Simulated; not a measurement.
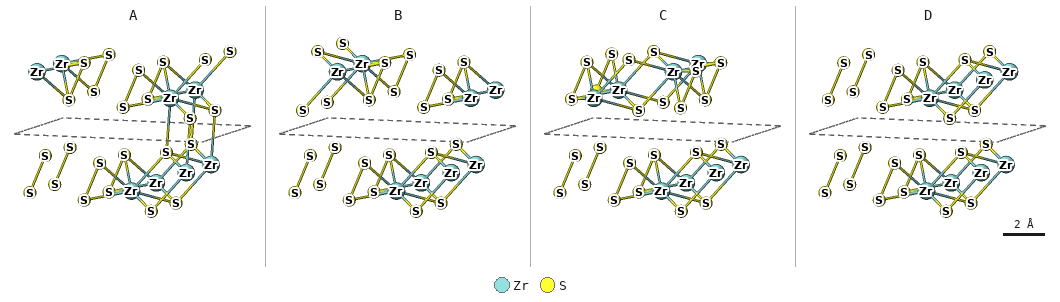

A scan of solid ZrS3 (P2_1/m) along one coordinate. A ball-and-stick model of the layers on both sides of the dashed plane, seen from the side, nearly along that plane.

Theory: DFT r2SCAN, scalar-relativistic, plane waves, PAW. Set-up: plane-wave cutoff 500 eV; k-point mesh 7 × 3 × 3; occupations gaussian; smearing width 0.05 eV; no spin polarisation. Energies (free energies at the smearing named) are counted from the relaxed crystal.

### Which coordinate changes from frame to frame?

The crystal above a cut along the (1 0 −1) plane of the conventional cell (between a plane of S below and one of S above, 1.99 Å apart) is slid rigidly by fractions of an in-plane lattice vector 10.64 Å long (a generalised stacking fault). In the frames the slip is 0.00 (A), 0.167 (B), 0.50 (C), 0.833 (D). One cut stands in each cell, which starts 9.5 Å high; nothing is relaxed, and the dashed outline marks the cut. Their energies are 0 mJ/m², 852 mJ/m², 954 mJ/m², 1315 mJ/m².

Limits of the set-up: without a dispersion correction the spacing of layers or molecules that only dispersion holds together is unreliable.

Run times: 8 of the runs behind this (r2SCAN single point; inputs of 16 atoms) needed 62 s to 2.5 min of wall time each (median 1.8 min), on 2 threads of Intel Xeon at 2.5 GHz (Skylake/Cascade Lake). The hosts were shared, so the times are rough. The program was a development build.
